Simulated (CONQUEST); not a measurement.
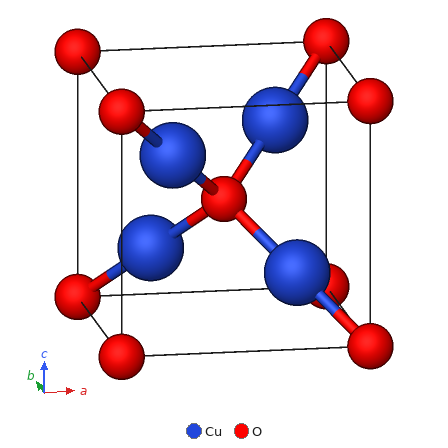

System: Cu₂O, space group Pn-3m (No. 224). The picture shows the conventional cell.

The given structure:
```xyz
6
Lattice="4.2600 0.0000 0.0000 0.0000 4.2600 0.0000 0.0000 0.0000 4.2600" Properties=species:S:1:pos:R:3 pbc="T T T"
Cu    3.1950    1.0650    1.0650
Cu    1.0650    3.1950    1.0650
Cu    3.1950    3.1950    3.1950
Cu    1.0650    1.0650    3.1950
O     2.1300    2.1300    2.1300
O     0.0000    0.0000    0.0000
```

Computed with CONQUEST 1.3: DFT in numerical atomic orbitals with pseudopotentials, no spin polarisation; energies at scaled volumes of the given cell, shape and fractions fixed, counted from the fit's minimum, third-order Birch-Murnaghan fit. Level: PBE.

- k mesh: 6×6×6
- occupations: Fermi–Dirac
- smearing width: 0.05 eV
- potentials: PseudoDojo NC PBE
- program settings: basis SZP, grid points 48,48,48

Describe the result: the energy and pressure against volume. The volume takes the values 12.11, 12.37, 12.63, 12.88, 13.14, 13.40, 13.66 Å³/atom.

A third-order Birch–Murnaghan fit gives V0 = 13.63 Å³/atom, B0 = 101 GPa and B′ = 4.8. The energy falls from 67.54 meV/atom at volume 12.11 Å³/atom to 0.03 meV/atom at 13.66 Å³/atom. The pressure falls from 16.03 GPa at volume 12.11 Å³/atom to −0.25 GPa at 13.66 Å³/atom, and changes sign near 13.63 Å³/atom.

```json
{"volume (Å³/atom)": "12.11", "energy (meV/atom)": "67.54", "pressure (GPa)": "16.03"}
{"volume (Å³/atom)": "12.37", "energy (meV/atom)": "44.70", "pressure (GPa)": "12.38"}
{"volume (Å³/atom)": "12.63", "energy (meV/atom)": "27.26", "pressure (GPa)": "9.33"}
{"volume (Å³/atom)": "12.88", "energy (meV/atom)": "14.49", "pressure (GPa)": "6.43"}
{"volume (Å³/atom)": "13.14", "energy (meV/atom)": "6.04", "pressure (GPa)": "4.06"}
{"volume (Å³/atom)": "13.40", "energy (meV/atom)": "1.27", "pressure (GPa)": "1.81"}
{"volume (Å³/atom)": "13.66", "energy (meV/atom)": "0.03", "pressure (GPa)": "-0.25"}
```

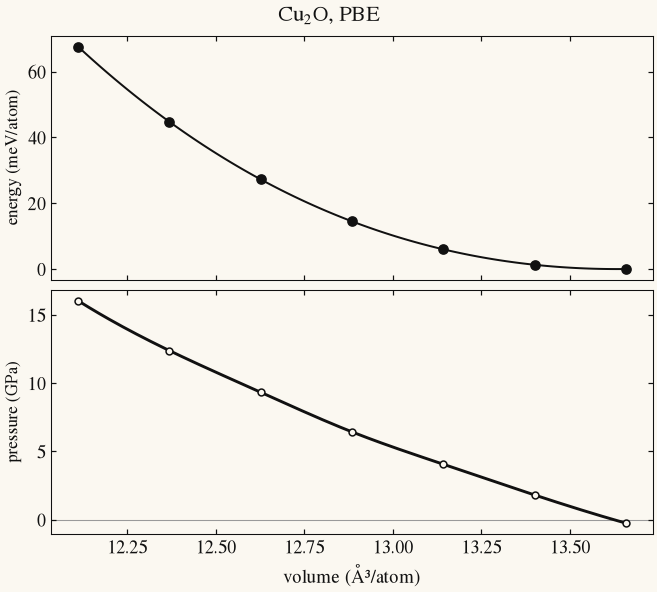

Limits of the calculation: the fit and the printed pressures don't fully agree, or the minimum lies near the end of the range; small atomic basis.

Timing: the PBE equation of state behind this took 8.3 min (wall time) on one thread of Intel Xeon Platinum 8559C (Emerald Rapids). The host was shared, so the time is rough.
